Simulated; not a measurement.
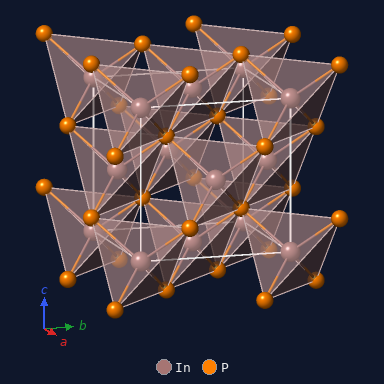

System: InP, space group F-43m (No. 216). The picture shows the conventional cell.

Structure:
```yaml
crystal:
  lattice:
    - [0.00000, 2.93050, 2.93050]
    - [2.93050, 0.00000, 2.93050]
    - [2.93050, 2.93050, 0.00000]
  atoms:
    - { symbol: In, position: [0.00000, 0.00000, 0.00000] }
    - { symbol: P, position: [0.75000, 0.75000, 0.75000] }
```

Calculation: plane-wave DFT, no spin polarisation; energies at scaled volumes of the given cell, shape and fractions fixed, counted from the fit's minimum, third-order Birch-Murnaghan fit. Level: CAM-B3LYP.

```tsv
setting	value
k mesh	4×4×4
occupations	Fermi–Dirac
smearing width	0.05 eV
potentials	built-in PAW
wave cutoff	420 eV
density cutoff	1680 eV
```

Predict the energy and pressure against volume. The volume takes the values 23.66, 24.16, 24.66, 25.17, 25.67, 26.17, 26.68 Å³/atom.

A third-order Birch–Murnaghan fit gives V0 = 25.73 Å³/atom, B0 = 73.2 GPa and B′ = 4.5. The energy is 44.32 meV/atom at volume 23.66 Å³/atom and 7.49 meV/atom at 26.68 Å³/atom; the lowest computed point is at volume 25.67 Å³/atom (0.03 meV/atom). The pressure falls from 7.38 GPa at volume 23.66 Å³/atom to −2.46 GPa at 26.68 Å³/atom, and changes sign near 25.73 Å³/atom.

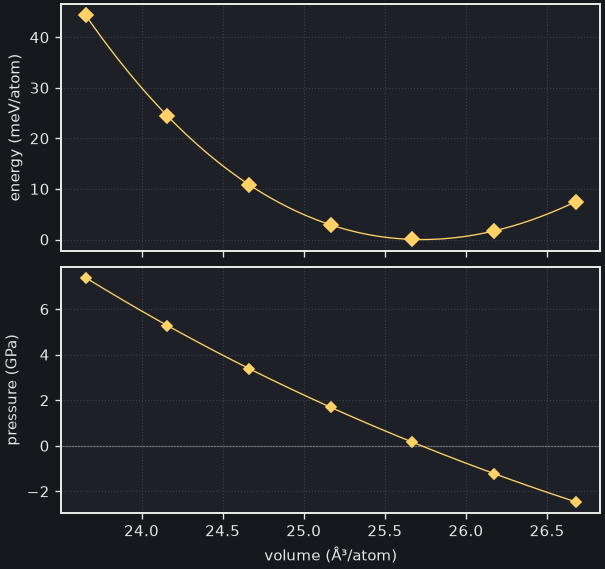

Note: coarse k mesh; the functional was run on potentials made for another functional.

Run time: the CAM-B3LYP equation of state behind this (2 atoms in its input) took 78 s of wall time on 2 threads of Arm Neoverse V1. The host was shared, and the program was a development build.
